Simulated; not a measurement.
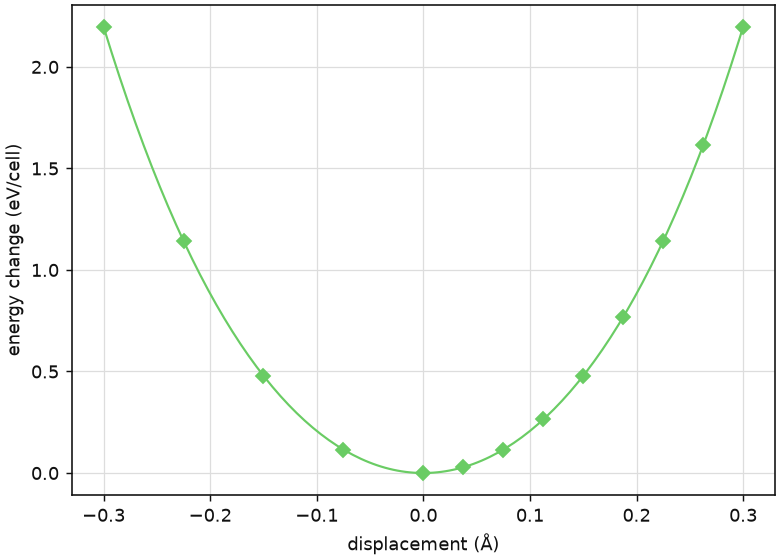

The plot gives the computed energy change against displacement.

Calculation: all atoms of one element of a crystal moved along a line, all else fixed, by plane-wave density functional theory with PAW datasets, free energies less that of the undisturbed cell, pressure positive in compression; scalar-relativistic. Level: r2SCAN, no spin polarisation.

**For which of these solids was it computed?**
A. LiPb, R-3m (No. 166), 22.2 Å³/atom, moved element Pb, direction [0.0, -0.94143, -0.33722]
B. PbF₄, I4/mmm (No. 139), 14.5 Å³/atom, moved element Pb, direction [0.0, 0.0, 1.0]
C. HgPd, P4/mmm (No. 123), 16.9 Å³/atom, moved element Hg, direction [-0.53569, -0.53569, -0.65274]

B, PbF₄: energy change from 0.00 eV/cell to 2.20 eV/cell. The others give: HgPd, energy change from 0.0000 eV/cell to 0.0280 eV/cell; LiPb, energy change from 0.0000 eV/cell to 0.2257 eV/cell.

For HgPd, limits of the calculation: reference crystal is not relaxed.

For LiPb, limits of the calculation: reference crystal is not relaxed.

For PbF₄, limits of the calculation: reference crystal is not relaxed.

Time and hardware: 22 of the runs behind this (r2SCAN single point; inputs of 2 to 5 atoms) took 17 s to 2.3 min of wall time each (median 54 s), on one thread of Arm Neoverse V1 or Arm Neoverse V2. The hosts were shared, and the program was a development build.
